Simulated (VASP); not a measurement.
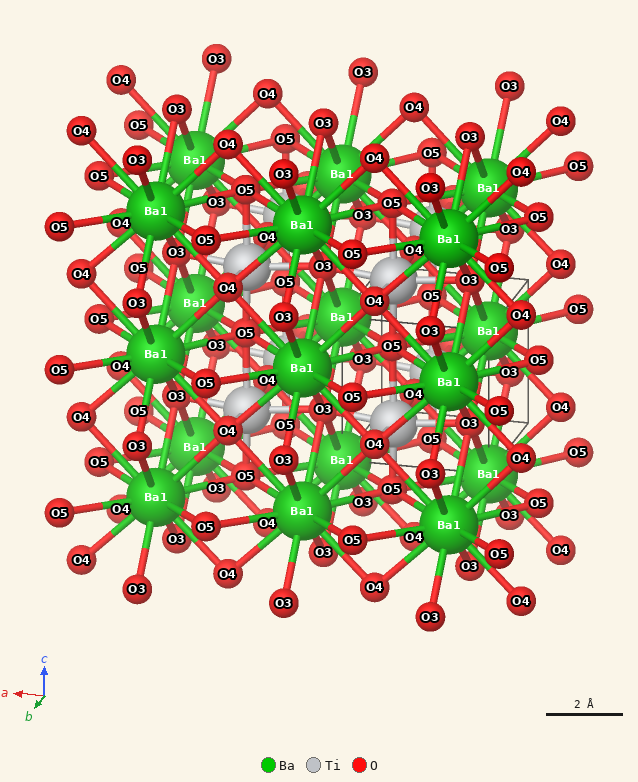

Figure 1. The structure as given in the input (ball-and-stick view of the cell of the calculation, repeated 2 × 2 × 2, seen at an oblique angle; bonded neighbours outside the cell are drawn too; atoms are numbered from 1 in the order of the input).

# What a change does: single-point calculation on BaTiO3

System: BaTiO3 (P1, 5 atoms in the cell).
Method of run 1: Kohn-Sham DFT of a periodic cell, PBE, VASP PAW PBE potentials, recommended, no spin polarisation (VASP 6.6.1).

The structure derives from an entry of the Crystallography Open Database. 

INCAR, run 1:
```
SYSTEM = BaTiO3
PREC = Accurate ; ENCUT = 900
EDIFF = 1E-8 ; ISMEAR = 0
SIGMA = 0.05 ; LREAL = .False.
LASPH = .True. ; NELM = 100
ALGO = Normal ; ISIF = 2
LWAVE = .False. ; LCHARG = .False.
GGA = PE ; NBANDS = 28
ADDGRID = .False.
```

KPOINTS, run 1:
```
regular mesh
0
Gamma
  8 8 8
  0 0 0
```

POSCAR, run 1:
```
BaTiO3
1.0
    3.9998000000      0.0000000000      0.0000000000
    0.0000000000      3.9998000000      0.0000000000
    0.0000000000      0.0000000000      4.0180000000
Ba Ti O
1 1 3
Direct
    0.0050340000     -0.0151990000     -0.0081960000
    0.5109990000      0.5026790000      0.4796360000
   -0.0079330000      0.4990990000      0.5319510000
    0.5087000000     -0.0034200000      0.5100070000
    0.5274750000      0.4823970000      0.0100750000
```

Command:
```bash
cat potpaw_PBE.64/Ba_sv/POTCAR potpaw_PBE.64/Ti_sv/POTCAR potpaw_PBE.64/O/POTCAR > POTCAR
mpirun -np 1 vasp_std > vasp.out
```

Hardware: 1 thread of Intel Xeon (Sapphire Rapids), 64 GiB of memory available, shared host.

OSZICAR and lines of OUTCAR (run 1):
```
N       E                     dE             d eps       ncg     rms          rms(c)
DAV:   1     0.554203250330E+03    0.55420E+03   -0.28560E+04 14560   0.231E+03
DAV:   2     0.171347242696E+02   -0.53707E+03   -0.51031E+03 15680   0.543E+02
DAV:   3    -0.471125859338E+02   -0.64247E+02   -0.63186E+02 19620   0.168E+02
DAV:   4    -0.507094951933E+02   -0.35969E+01   -0.35882E+01 22808   0.347E+01
DAV:   5    -0.508193311836E+02   -0.10984E+00   -0.10980E+00 19524   0.508E+00    0.232E+01
DAV:   6    -0.400976355591E+02    0.10722E+02   -0.57078E+01 21608   0.677E+01    0.101E+01
DAV:   7    -0.400803849583E+02    0.17251E-01   -0.11003E+01 19928   0.244E+01    0.693E+00
DAV:   8    -0.398932672794E+02    0.18712E+00   -0.61674E-01 17996   0.718E+00    0.367E+00
DAV:   9    -0.399278683960E+02   -0.34601E-01   -0.39560E-01 21452   0.553E+00    0.165E+00
DAV:  10    -0.399011193481E+02    0.26749E-01   -0.18029E-01 17552   0.436E+00    0.569E-01
DAV:  11    -0.398969632870E+02    0.41561E-02   -0.16363E-02 17808   0.813E-01    0.137E-01
DAV:  12    -0.398969589455E+02    0.43414E-05   -0.10498E-03 17244   0.239E-01    0.538E-02
DAV:  13    -0.398969294126E+02    0.29533E-04   -0.30515E-04 17388   0.189E-01    0.272E-02
DAV:  14    -0.398969360555E+02   -0.66428E-05   -0.77768E-05 19440   0.706E-02    0.157E-02
DAV:  15    -0.398969352068E+02    0.84867E-06   -0.20680E-05 18180   0.457E-02    0.815E-03
DAV:  16    -0.398969352264E+02   -0.19617E-07   -0.32079E-06 16656   0.173E-02    0.120E-03
DAV:  17    -0.398969352122E+02    0.14252E-07   -0.26116E-07 22148   0.399E-03    0.727E-04
DAV:  18    -0.398969352408E+02   -0.28658E-07   -0.93020E-08 16460   0.294E-03    0.269E-04
DAV:  19    -0.398969352447E+02   -0.38822E-08   -0.75496E-09 10720   0.902E-04
   1 F= -.39896935E+02 E0= -.39896935E+02  d E =-.140707E-18
[... from OUTCAR:]
  free energy    TOTEN  =       -39.89693524 eV
  energy without entropy =      -39.89693524  energy(sigma->0) =      -39.89693524
 E-fermi :   4.1124     XC(G=0): -11.2382     alpha+bet :-14.5047
  free  energy   TOTEN  =       -39.8969352447 eV
  energy  without entropy=      -39.8969352447  energy(sigma->0) =      -39.89693524
```

For run 2 the input was changed thus:
```diff
-PREC = Accurate ; ENCUT = 900
-EDIFF = 1E-8 ; ISMEAR = 0
+PREC = Accurate ; ENCUT = 460
+EDIFF = 1E-5 ; ISMEAR = 0
-  8 8 8
+  5 5 5
```

What does this change do to the results?

The free energy of run 2 is 2.7 meV per atom higher, the joint effect of these numerical settings. The gap on the mesh goes from 1.87 to 2.02 eV. The pressure goes from 4.89 to 3.97 GPa. The SCF takes 14 iterations against 19. The irreducible k-points go from 260 to 63. The plane waves at Γ go from 3960.0 to 1450.0. On the same kind of shared host run 2 took about 0.087 times as long.

OSZICAR and lines of OUTCAR (run 2):
```
N       E                     dE             d eps       ncg     rms          rms(c)
DAV:   1     0.411029969199E+03    0.41103E+03   -0.19374E+04  3528   0.142E+03
DAV:   2    -0.790530793853E+01   -0.41894E+03   -0.39980E+03  4092   0.408E+02
DAV:   3    -0.488754134750E+02   -0.40970E+02   -0.40633E+02  4944   0.127E+02
DAV:   4    -0.507401380689E+02   -0.18647E+01   -0.18610E+01  5328   0.232E+01
DAV:   5    -0.507943161515E+02   -0.54178E-01   -0.54171E-01  4736   0.309E+00    0.231E+01
DAV:   6    -0.400862942209E+02    0.10708E+02   -0.56363E+01  5224   0.671E+01    0.100E+01
DAV:   7    -0.400610304659E+02    0.25264E-01   -0.10684E+01  4736   0.239E+01    0.694E+00
DAV:   8    -0.398802950350E+02    0.18074E+00   -0.62229E-01  4220   0.704E+00    0.367E+00
DAV:   9    -0.399135167680E+02   -0.33222E-01   -0.38353E-01  5196   0.534E+00    0.162E+00
DAV:  10    -0.398869913996E+02    0.26525E-01   -0.16007E-01  4224   0.406E+00    0.549E-01
DAV:  11    -0.398833763520E+02    0.36150E-02   -0.14419E-02  4380   0.733E-01    0.138E-01
DAV:  12    -0.398833351154E+02    0.41237E-04   -0.82716E-04  4200   0.196E-01    0.477E-02
DAV:  13    -0.398832931548E+02    0.41961E-04   -0.17353E-04  4164   0.138E-01    0.181E-02
DAV:  14    -0.398832993919E+02   -0.62372E-05   -0.36017E-05  3696   0.421E-02
   1 F= -.39883299E+02 E0= -.39883299E+02  d E =-.183213E-19
[... from OUTCAR:]
  free energy    TOTEN  =       -39.88329939 eV
  energy without entropy =      -39.88329939  energy(sigma->0) =      -39.88329939
 E-fermi :   3.9870     XC(G=0): -11.2387     alpha+bet :-14.5047
  free  energy   TOTEN  =       -39.8832993919 eV
  energy  without entropy=      -39.8832993919  energy(sigma->0) =      -39.88329939
```

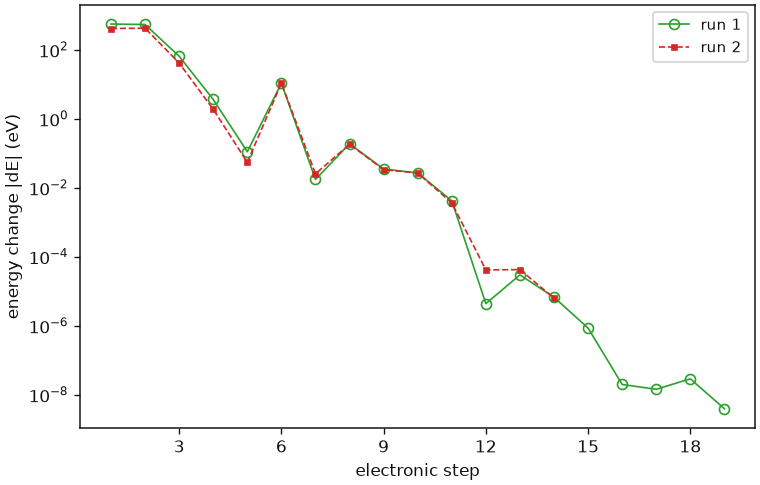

Figure 2. Convergence of the two runs: energy change |dE| against the electronic step. Run 1 takes 19 steps in all, and run 2 takes 14.

The two runs side by side:

| quantity | run 1 | run 2 |
| --- | --- | --- |
| outcome | converged | converged |
| free energy per atom (eV) | −7.9794 | −7.9767 |
| gap on the mesh (eV) | 1.87 | 2.02 |
| pressure (GPa) | 4.89 | 3.97 |
| largest force (eV/Å) | 1.055 | 1.048 |
| SCF iterations | 19 | 14 |
| irreducible k-points | 260 | 63 |
| plane waves at Γ | 3960 | 1450 |

For run 2: The settings depart from the standard set-up of this series, which can bear on the numbers.

Timing: of two timed runs behind this (PBE single point; inputs of 5 atoms), the shorter took 66 s of wall time and the longer 13 min, on one MPI rank of Intel Xeon Platinum 8488C (Sapphire Rapids). The machines were shared, so the times are rough.
